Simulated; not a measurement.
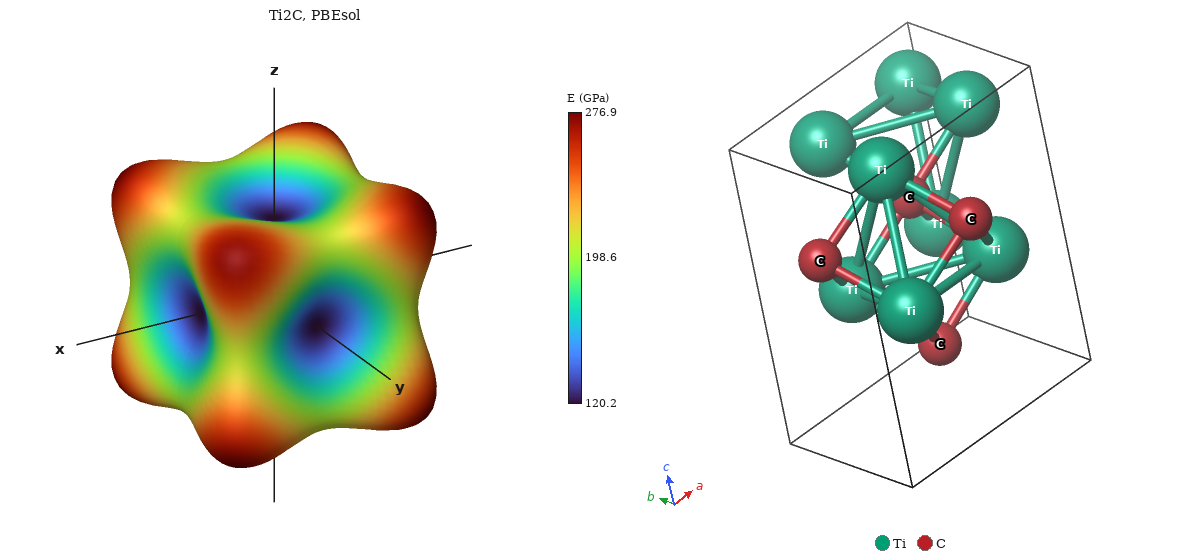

Caption: Young's modulus as a surface whose radius and colour give its value in each direction for Ti₂C, space group Fd-3m (No. 227). The cell is drawn beside the plot.

Over all directions E runs from 120 to 277 GPa, a ratio of 2.3. E is 120 GPa along x, y and z alike, and 277 GPa along the body diagonal x + y + z. The Hill averages are K = 147 GPa and G = 79 GPa, Poisson's ratio 0.27; K/G = 1.86.

Calculation: elastic stress-strain coefficients at zero temperature from small strains of the given cell, Voigt order xx yy zz yz xz xy, Cartesian axes of the cell vectors; plane waves with PAW datasets, Γ-centred k mesh. Level: PBEsol, no spin polarisation.

- wave cutoff: 420 eV
- k mesh: 8×8×8
- occupations: Fermi–Dirac
- smearing width: 0.15 eV
- ions: relaxed
- strain amplitude: 0.005

Structure:
```xyz
12
Lattice="0.0000 4.2732 4.2732 4.2732 0.0000 4.2732 4.2732 4.2732 0.0000" Properties=species:S:1:pos:R:3 pbc="T T T"
Ti    3.2519    5.2944    5.2944
Ti    3.2519    3.2519    3.2519
Ti    5.2944    5.2944    3.2519
Ti    5.3885    7.4309    5.3885
Ti    7.4309    7.4309    7.4309
Ti    7.4309    5.3885    5.3885
Ti    5.3885    5.3885    7.4309
Ti    5.2944    3.2519    5.2944
C     5.3414    5.3414    5.3414
C     5.3414    3.2049    3.2049
C     3.2049    3.2049    5.3414
C     3.2049    5.3414    3.2049
```

Limits of the calculation: metal sensitive to the k mesh.

Cost: the PBEsol elastic-constant run behind this (12 atoms in its input) needed 4.2 min of wall time on 4 threads of Intel Xeon Platinum 8488C (Sapphire Rapids), with a peak memory of 1.4 GiB. Command: `dft run input.yaml --threads 4 --pin off --max-ram 12288MiB --backend cpu --events-out ev --progress --plain --runs-dir out`. The host was shared with other jobs. The program was a development build.
